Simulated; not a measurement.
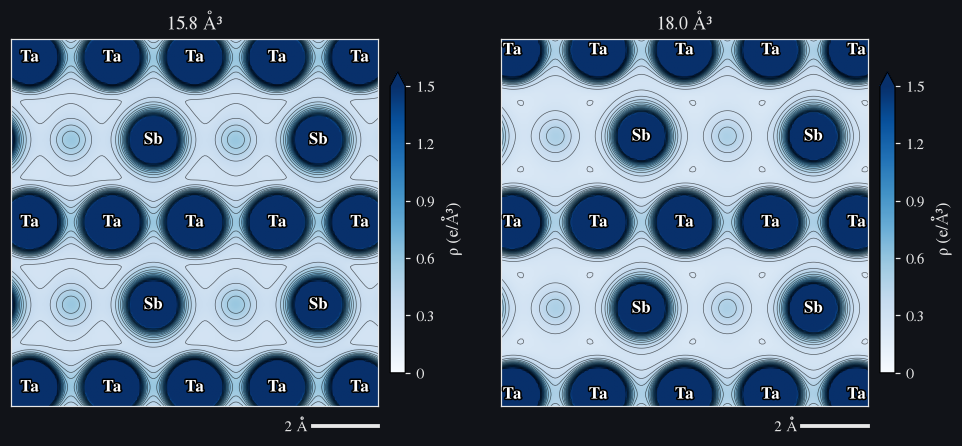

Ta3Sb. The valence pseudo-density of cells scaled evenly to different volumes (given per atom above each panel), on the (100) plane of each (indices in the axes of the cell below), at one length scale and on one colour scale.

The calculation used DFT PBEsol, scalar-relativistic, plane waves, PAW.

In a PAW calculation such maps are meaningful between the atoms, not at the nuclei.

The largest cell:

```cif
data_structure
_symmetry_space_group_name_H-M 'P 1'
_symmetry_Int_Tables_number 1
_cell_length_a 5.2392
_cell_length_b 5.2392
_cell_length_c 5.2392
_cell_angle_alpha 90.000
_cell_angle_beta 90.000
_cell_angle_gamma 90.000
_cell_volume 143.81
loop_
_atom_site_label
_atom_site_type_symbol
_atom_site_fract_x
_atom_site_fract_y
_atom_site_fract_z
_atom_site_occupancy
Ta1 Ta 0.25000 0.00000 0.50000 1
Ta2 Ta 0.50000 0.75000 0.00000 1
Ta3 Ta 0.75000 0.00000 0.50000 1
Ta4 Ta 0.50000 0.25000 0.00000 1
Ta5 Ta 0.00000 0.50000 0.75000 1
Ta6 Ta 0.00000 0.50000 0.25000 1
Sb1 Sb 0.00000 0.00000 0.00000 1
Sb2 Sb 0.50000 0.50000 0.50000 1
```

| volume (Å³/atom) | Ta–Ta contact in the plane (Å) | ρ at its midpoint (e/Å³) | pressure (GPa) | 
| --- | --- | --- | --- |
| 15.82 | 2.510 | 0.579 | 33.9 | 
| 16.36 | 2.539 | ? | ? | 
| 17.98 | 2.620 | 0.495 | 0.0 | 

Estimate the missing row, and compare with the calculation.

Over the known rows ln ρ falls by 1.42 per Å of Ta–Ta distance (the line through the two), which gives 0.556 e/Å³ at 2.539 Å; the calculation gives 0.557 e/Å³. For the pressure, a straight line in volume between the neighbouring rows gives 25.4 GPa; the calculation gives 23.3, lower because pressure rises ever faster on compression.

Wall-clock times with 8 atoms in the input: PBEsol single point (2 runs), 5.4 to 6.1 s each on 2 threads of Intel Xeon 6975P-C (Granite Rapids); PBEsol cell relaxation, 52 s on 2 threads of Intel Xeon Platinum 8488C (Sapphire Rapids). Launch command: `dft run input.yaml --threads 2 --pin off --max-ram 5120MiB --backend cpu --events-out ev --progress --plain --runs-dir out`. The times give a sense of scale, and aren't a controlled comparison. The hosts were shared, so the times are rough. The program was a development build.
